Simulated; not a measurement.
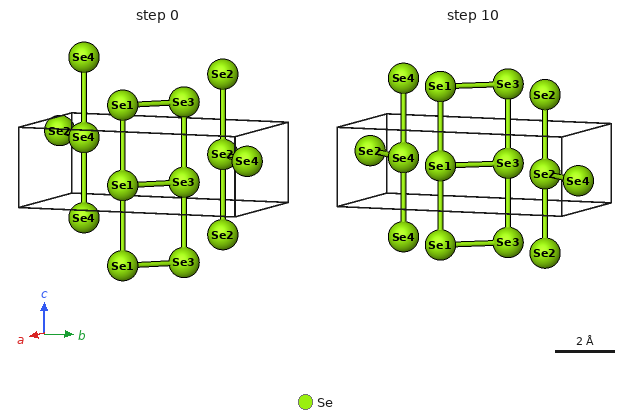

The structure of crystalline Se (set up in P2_12_12) (coarse preliminary run) before (left) and after (right) a relaxation, at one scale.

The picture is a ball-and-stick view of the cell of the calculation, seen slightly off an axis.

These are results of DFT r2SCAN, scalar-relativistic, plane waves, PAW, not measurements.

Input
```yaml
crystal:
  lattice:
    - [4.8681583976, 0.0, 0.0]
    - [0.0, 7.90932954, 0.0]
    - [0.0, 0.0, 2.7402019956]
  atoms:
    - { symbol: Se, position: [0.6740806, 0.40104581, 0.2638364] }
    - { symbol: Se, position: [0.8259194, 0.90104581, 0.7361636] }
    - { symbol: Se, position: [0.3259194, 0.59895419, 0.2638364] }
    - { symbol: Se, position: [0.1740806, 0.09895419, 0.7361636] }
basis:
  ecutwfc: 500
kpoints:
  mp_grid: { grid: [4, 4, 8] }
hamiltonian:
  xc: r2scan
scf:
  occupations: { method: gaussian, width: 0.1 }
output:
  forces: true
  stress: true
  eigenvalues: true
relax:
  adjacent_minimum: "off"
  f_tol: 0.05
  max_steps: 80
  cell: { stress_tol: 0.5 }
```

Summarise the run.

Answer. The largest moves relative to the cell, 0.67 Å, are those of Se1, Se2, Se3 and Se4. Se2 goes roughly along −c. The volume changes by −4.4 %, with a 4.868 → 4.542 Å (−6.7 %), b 7.909 → 8.208 Å (+3.8 %), c 2.740 → 2.706 Å (−1.3 %). Near-neighbour distances that change, for instance: Se1–Se4 3.648 → 3.203 Å, Se1–Se3 2.307 → 2.425 Å, Se1–Se1 2.740 → 2.706 Å. The space group, which depends on the tolerance, stays P2_12_12 (No. 18). Over 8 accepted moves (10 points after the start) the energy falls by 35.4 meV per atom. The largest force component goes from 0.63 to 0.033 eV/Å. The pressure goes from 0.87 to −0.03 GPa. The line search rejected the trial step at point 7 of the run, counted from 0. The SCF was repeated once at an unchanged geometry on a basis and grid sized afresh for the cell, which shifted the energy by less than 0.05 meV per atom at most.

The r2SCAN cell relaxation behind this (4 atoms in its input) took 94 s on 2 threads (processor not recorded). The program was a development build.
